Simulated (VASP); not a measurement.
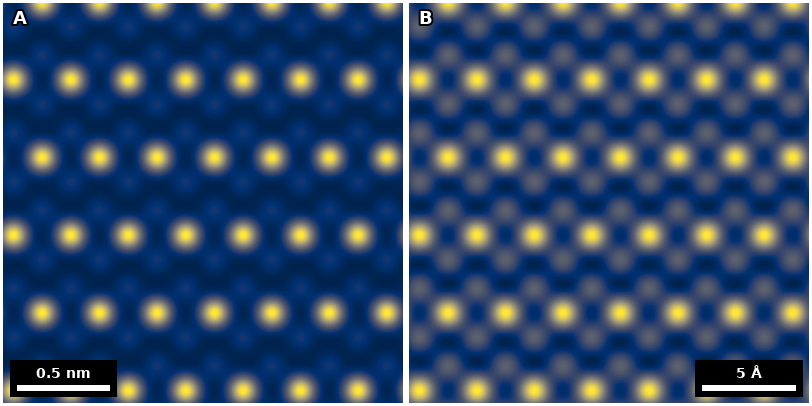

Two simulated images of the same area of Al2Ru (I4/mmm, No. 139) along [100], with a probe of 1.21 Å. One is incoherent Z contrast (Z^1.7 per atom), the other the projected potential of neutral atoms blurred by the probe (iDPC-like, thin sample). Brightness is counted from the darkest point of the image. Structure: a cell listed in the Materials Project, as set up for an electronic-structure calculation.

Question: Which panel is which, and how can one tell?

Answer: A is the Z-contrast image and B the potential image. The columns of 1 Al per repeat reach about 11 % of the brightest peak (1 Ru) in A but about 35 % in B, mainly since the potential grows much more slowly with atomic number.

The PBE single point behind this (3 atoms in its input) needed 3.5 min (wall time) on one MPI rank of Intel Xeon Platinum 8375C (Ice Lake). The command was `mpirun -np 1 vasp_std > vasp.out`. The host was shared, so the time is rough.
